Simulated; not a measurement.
A series of calculations on Al

**1. Vibrations**

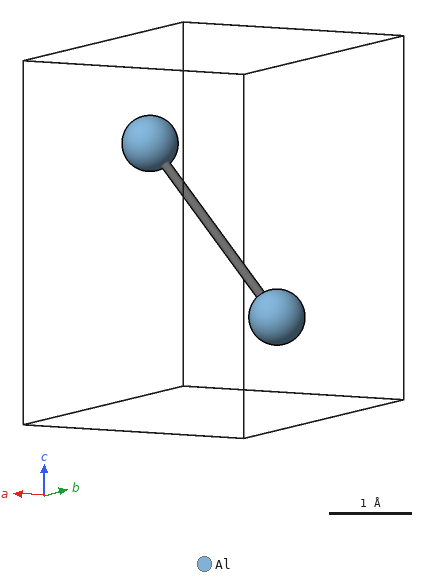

Lattice vibrations of solid Al at 0.98 times its rest volume, at the zone centre. Style: ball-and-stick. Shown: the cell of the calculation, from a free direction.

The calculation used an electronic-structure code, DFT PBE+D3(BJ), scalar-relativistic, plane waves, PAW.

Input file:
```yaml
crystal:
  lattice:
    - [2.7988587151, 0.0, 0.0]
    - [-1.3994293575, 2.4238827489, 0.0]
    - [0.0, 0.0, 4.6028552196]
  atoms:
    - { symbol: Al, position: [0.6666666667, 0.3333333333, 0.75] }
    - { symbol: Al, position: [0.3333333333, 0.6666666667, 0.25] }
basis:
  ecutwfc: 420
kpoints:
  mp_grid: { grid: [18, 18, 10] }
hamiltonian:
  xc: pbe
  dispersion: d3bj
scf:
  occupations: { method: fermi_dirac, width: 0.15 }
output:
  eigenvalues: true
phonons:
  method: dfpt
  eigenvectors: true
```

Command:
```bash
dft run input.yaml --threads 1 --pin off --max-ram 3072MiB --backend cpu --events-out ev --progress --plain --runs-dir out
```

The frequencies depend somewhat on the k-mesh and the smearing.

Which optical modes does it have, at what frequencies, and is it stable there?

The calculation's cell holds 2 atoms, so there are 3 optical modes, in 2 levels. The optical modes span E₂g + B₁g. No level is unstable.

```
level  symmetry  frequency (cm⁻¹)      activity
    1       E₂g               159  Raman-active
    2       B₁g               345        silent
```

The modes drawn as arrows (one member of each degenerate set):

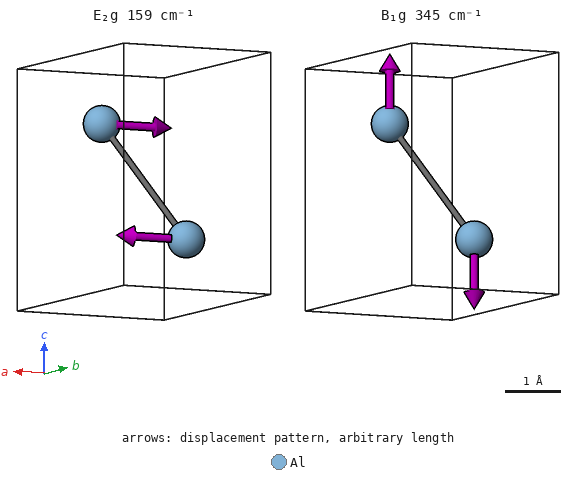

**2. Vibrations**

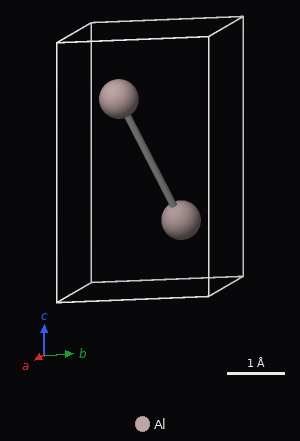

Normal modes of a crystal of Al at 1.02 times its rest volume, at the zone centre. The picture is a ball-and-stick view of the cell of the calculation, seen slightly off an axis.

Theory: DFT PBE+D3(BJ), scalar-relativistic, plane waves, PAW.

Input file:
```yaml
crystal:
  lattice:
    - [2.8351573212, 0.0, 0.0]
    - [-1.4175786606, 2.4553182639, 0.0]
    - [0.0, 0.0, 4.6688404997]
  atoms:
    - { symbol: Al, position: [0.6666666667, 0.3333333333, 0.75] }
    - { symbol: Al, position: [0.3333333333, 0.6666666667, 0.25] }
basis:
  ecutwfc: 420
kpoints:
  mp_grid: { grid: [18, 18, 10] }
hamiltonian:
  xc: pbe
  dispersion: d3bj
scf:
  occupations: { method: fermi_dirac, width: 0.15 }
output:
  eigenvalues: true
phonons:
  method: dfpt
  eigenvectors: true
```

Launched with:
```bash
dft run input.yaml --threads 1 --pin off --max-ram 3072MiB --backend cpu --events-out ev --progress --plain --runs-dir out
```

The frequencies depend somewhat on the k-mesh and the smearing.

> Which optical modes does it have, at what frequencies, and is it stable there?

The calculation's cell holds 2 atoms, so there are 3 optical modes, in 2 levels. The optical modes span E₂g + B₁g. No level is unstable.

```tsv
level	symmetry	frequency (cm⁻¹)	activity
1	E₂g	147	Raman-active
2	B₁g	319	silent
```

The displacement patterns (one member of each degenerate set):

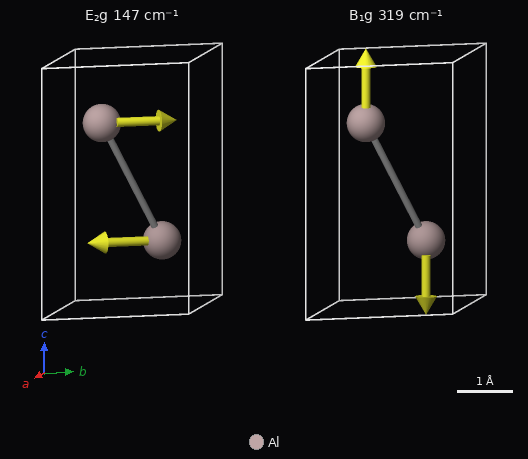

**3. One mode**

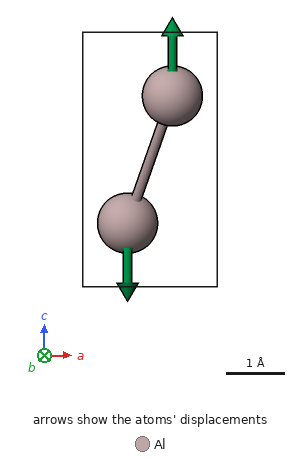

One vibrational mode of crystalline Al relaxed at 15 GPa at the zone centre. The green arrows are the displacements of the atoms (eigenvector over the root of the mass), of arbitrary overall length and sign. Style: ball-and-stick. Shown: the cell of the calculation, along the b axis.

The calculation used DFT PBE+D3(BJ), scalar-relativistic, plane waves, PAW. (plane-wave cutoff 420 eV; k-point mesh 18 × 18 × 10; occupations fermi dirac; smearing width 0.15 eV; target pressure 15 GPa; no spin polarisation)

The frequencies depend somewhat on the k-mesh and the smearing.

Give the symmetry, activity and frequency of this mode.

Answer. This is the B₁g mode at 12.7 THz, the highest optical level, silent by symmetry (neither infrared- nor Raman-active). All motion is along c; atoms of one kind move against one another, with no net shift of their sublattice.

**4. One mode**

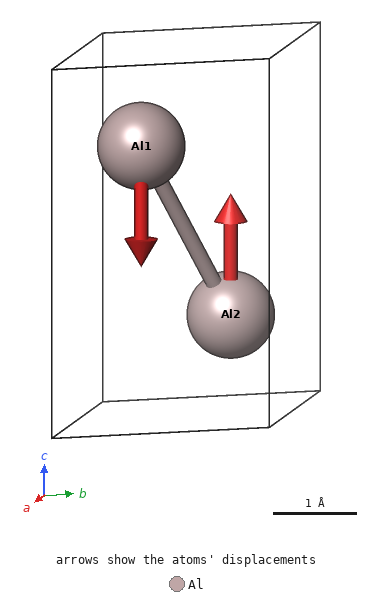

One vibrational mode of crystalline Al relaxed at 8 GPa at the zone centre. The red arrows are the displacements of the atoms (eigenvector over the root of the mass), of arbitrary overall length and sign. Style: ball-and-stick. Shown: the cell of the calculation, slightly off an axis.

Method: DFT PBE+D3(BJ), scalar-relativistic, plane waves, PAW.

Input
```yaml
crystal:
  lattice:
    - [2.7442442432, 0.0, 0.0]
    - [-1.3721221216, 2.3765852288, 0.0]
    - [0.0, 0.0, 4.5046893187]
  atoms:
    - { symbol: Al, position: [0.6666666667, 0.3333333333, 0.75] }
    - { symbol: Al, position: [0.3333333333, 0.6666666667, 0.25] }
basis:
  ecutwfc: 420
kpoints:
  mp_grid: { grid: [18, 18, 10] }
hamiltonian:
  xc: pbe
  dispersion: d3bj
scf:
  occupations: { method: fermi_dirac, width: 0.15 }
output:
  eigenvalues: true
phonons:
  method: dfpt
  eigenvectors: true
```

Launched with:
```bash
dft run input.yaml --threads 1 --pin off --max-ram 3072MiB --backend cpu --events-out ev --progress --plain --runs-dir out
```

The frequencies depend somewhat on the k-mesh and the smearing.

Give the symmetry, activity and frequency of this mode.

This is the B₁g mode at 11.6 THz, the highest optical level, silent by symmetry (neither infrared- nor Raman-active). All motion is along c; atoms of one kind move against one another, with no net shift of their sublattice.

**5. Softest mode**

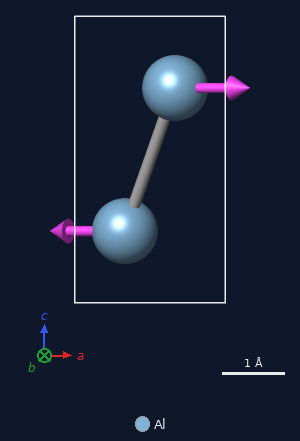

The lowest optical mode of crystalline Al, space group P6₃/mmc (No. 194), at the zone centre. The pink arrows are the displacements of the atoms (eigenvector over the root of the mass), of arbitrary overall length and sign. Style: ball-and-stick. Shown: the cell of the calculation, along the b axis.

The calculation used DFT PBE+D3(BJ), scalar-relativistic, plane waves, PAW. (plane-wave cutoff 420 eV; k-point mesh 18 × 18 × 10; occupations fermi dirac; smearing width 0.15 eV; no spin polarisation)

The frequencies depend somewhat on the k-mesh and the smearing.

Is this crystal at a minimum with respect to the drawn distortion?

Answer. Yes: this softest mode has a real frequency, and so have all others here. That speaks for this wave vector alone: the rest of the zone isn't judged here. This is the E₂g mode (doubly degenerate; one member of the set is drawn) at 153 cm⁻¹, the lowest optical level, Raman-active by symmetry. All motion is along a; atoms of one kind move against one another, with no net shift of their sublattice.

**6. Softest mode**

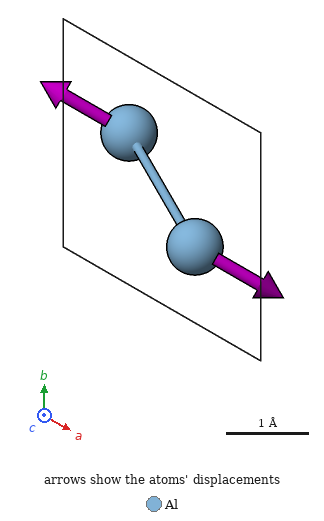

The lowest optical mode of a crystal of Al relaxed at 3 GPa, space group P6₃/mmc (No. 194), at the zone centre. Displacements are drawn as purple arrows; their common scale and sign are arbitrary. The picture is a ball-and-stick view of the cell of the calculation, seen along the c axis.

The calculation used an electronic-structure code, DFT PBE+D3(BJ), scalar-relativistic, plane waves, PAW.

Input
```yaml
crystal:
  lattice:
    - [2.7866299143, 0.0, 0.0]
    - [-1.3933149571, 2.4132922967, 0.0]
    - [0.0, 0.0, 4.5808157323]
  atoms:
    - { symbol: Al, position: [0.6666666667, 0.3333333333, 0.75] }
    - { symbol: Al, position: [0.3333333333, 0.6666666667, 0.25] }
basis:
  ecutwfc: 420
kpoints:
  mp_grid: { grid: [18, 18, 10] }
hamiltonian:
  xc: pbe
  dispersion: d3bj
scf:
  occupations: { method: fermi_dirac, width: 0.15 }
output:
  eigenvalues: true
phonons:
  method: dfpt
  eigenvectors: true
```

Run as
```bash
dft run input.yaml --threads 1 --pin off --max-ram 3072MiB --backend cpu --events-out ev --progress --plain --runs-dir out
```

The frequencies depend somewhat on the k-mesh and the smearing.

> Is the structure stable against all modes at this point?

Yes: this softest mode has a real frequency, and so have all others here. That speaks for this wave vector alone: the rest of the zone isn't judged here. This is the E₂g mode (doubly degenerate; one member of the set is drawn) at 164 cm⁻¹, the lowest optical level, Raman-active by symmetry. All motion is along a; atoms of one kind move against one another, with no net shift of their sublattice.

Time and hardware: 6 timed runs behind this (PBE+D3(BJ) phonon) took 17 to 19 s of wall time each (median 18 s), on one thread of Intel Xeon Platinum 8488C (Sapphire Rapids). The hosts were shared, so the times are rough. The program was a development build.
